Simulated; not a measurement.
**Al16N17: nudged elastic band (part 5 of 5)**

Continued. System: Al16N17 (defect cell, 33 atoms in the cell). Method: DFT PBE, scalar-relativistic, plane waves, PAW, spin-polarised; cutoff 420 eV, 2×2×2 k-mesh, Gaussian smearing of 0.02 eV, collinear spins. The structure derives from a Materials Project entry. It belongs to a series of runs on one base structure; here: climbing-image band for the jump of N by 1.45 A.

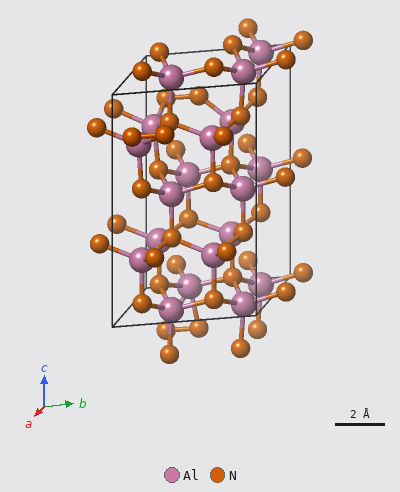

Figure 1. The structure as given in the input (ball-and-stick view of the cell of the calculation, seen slightly off an axis; bonded neighbours outside the cell are drawn too).

**The last band as extended XYZ, continued**
```
33
Lattice="3.1302 -5.4217 0.0000 -6.2604 0.0000 0.0000 0.0000 0.0000 -10.0361" Properties=species:S:1:pos:R:3:forces:R:3 image=6 energy=-15166.39440
Al   -0.0050   -1.8191   -2.5293   -0.0026   0.0002   0.0002
Al   -0.2065   -1.7985   -7.4620    0.0027   0.0005  -0.0035
Al    1.5640   -4.5221   -2.4918    0.0017  -0.0009  -0.0011
Al    1.5059   -4.4911   -7.5507   -0.0014   0.0031  -0.0016
Al   -3.1061   -1.8259   -2.5620    0.0033  -0.0021  -0.0049
Al   -3.0775   -1.8330   -7.4140   -0.0111   0.0047   0.0024
Al   -1.5635   -4.5063   -2.5304   -0.0010   0.0018  -0.0008
Al   -1.6671   -4.3758   -7.4974    0.0011   0.0008   0.0010
Al   -1.5504   -0.9177   -0.0014    0.0015  -0.0008   0.0024
Al   -1.5751   -0.8770   -4.9975    0.0003  -0.0009  -0.0011
Al   -0.0054   -3.6075   -0.0212    0.0018   0.0009   0.0054
Al   -0.0053   -3.6227   -5.0137   -0.0017   0.0002  -0.0034
Al   -4.6490   -0.9074   -0.1868   -0.0031  -0.0002   0.0098
Al   -4.7199   -0.8946   -5.0019    0.0005   0.0004  -0.0039
Al   -3.1205   -3.6146   -0.0086    0.0000   0.0004   0.0042
Al   -3.1615   -3.6322   -5.0074    0.0014  -0.0006  -0.0019
N     0.0138   -1.8264   -0.6441   -0.0009  -0.0007   0.0027
N    -0.0208   -1.8106   -5.5930   -0.0002  -0.0002   0.0025
N     1.5661   -4.5225   -0.5785   -0.0023   0.0007   0.0003
N     1.5434   -4.5140   -5.6351    0.0014  -0.0001  -0.0011
N    -3.0669   -1.8447   -0.7065    0.0023  -0.0017   0.0027
N    -3.1453   -1.8064   -5.5489   -0.0003   0.0004  -0.0006
N    -1.5496   -4.4961   -0.6463    0.0011   0.0004   0.0013
N    -1.5796   -4.5135   -5.6162    0.0006   0.0013   0.0036
N    -1.5519   -0.8922   -3.1214   -0.0003   0.0004  -0.0028
N    -1.6896   -0.8775   -8.1159    0.0057   0.0025  -0.0043
N     0.0071   -3.6234   -3.1251    0.0010  -0.0002   0.0001
N    -0.0745   -3.5586   -8.1193   -0.0003   0.0026  -0.0003
N    -4.6946   -0.9034   -3.1075    0.0005  -0.0006  -0.0008
N    -4.2735   -0.9856   -8.4118    0.0083  -0.0065  -0.0012
N    -3.1392   -3.6379   -3.1289   -0.0014   0.0010  -0.0009
N    -3.2266   -3.5117   -8.1199   -0.0022  -0.0011  -0.0030
N     0.7245   -0.4553   -8.2751   -0.0065  -0.0055  -0.0013
```

**Key numbers**

| quantity | value |
| --- | --- |
| outcome | converged |
| highest image above the start | 1.209 eV |
| highest image above the end | 1.209 eV |
| electrons treated | 133 |
| wall time | 18 min (CPU time 51 min) |
| peak memory | 3.2 GiB |

**Notes**

The electronic state found may not be the lowest one. Notes on the run: a screening estimate came out negative during mixing; starting moments were lost or changed. The order of the saddle point was not checked.

Hardware used: 4 threads of Arm Neoverse V1. The host was shared, and the program was a development build.
